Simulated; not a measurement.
System: NaH, space group Fm-3m (No. 225), 2 atoms in the cell, a database entry, rescaled.

```cif
data_structure
_symmetry_space_group_name_H-M 'P 1'
_symmetry_Int_Tables_number 1
_cell_length_a 3.4475
_cell_length_b 3.4475
_cell_length_c 3.4475
_cell_angle_alpha 60.000
_cell_angle_beta 60.000
_cell_angle_gamma 60.000
_cell_volume 28.97
loop_
_atom_site_label
_atom_site_type_symbol
_atom_site_fract_x
_atom_site_fract_y
_atom_site_fract_z
_atom_site_occupancy
Na1 Na 0.00000 0.00000 0.00000 1
H1 H 0.50000 0.50000 0.50000 1
```

Level of theory: DFT with r2SCAN, PAW plane waves, no spin polarisation, 9×9×9 k mesh, 500 eV cutoff.

What will the band structure look like? The path is K–Γ–L–W–X.

An insulator. The gap along this path is 4.31 eV and indirect, from the valence-band top at W to the conduction-band bottom at L; the smallest direct gap is 5.15 eV, at L. The top valence level at W is a single band, not degenerate (spin aside). The direct gaps are 5.93 eV at K, 5.15 eV at L and 5.27 eV at X.

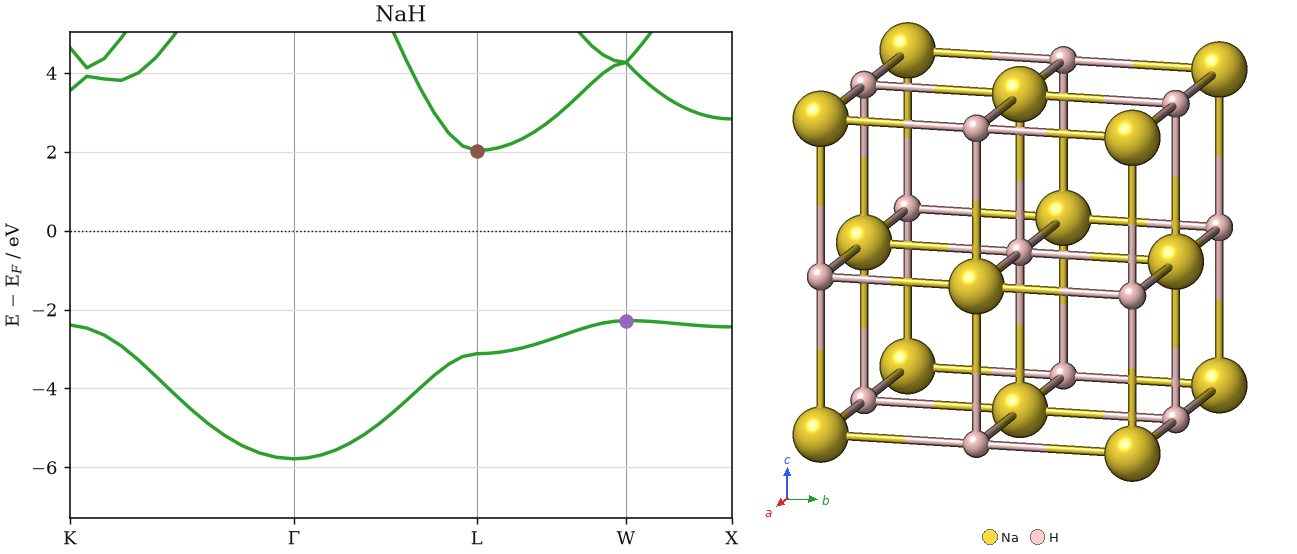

Band structure, beside the structure. Energies are counted from the Fermi level.

The run behind this (2 atoms in its input) took 7.8 s on one thread (processor not recorded). The program was a development build.
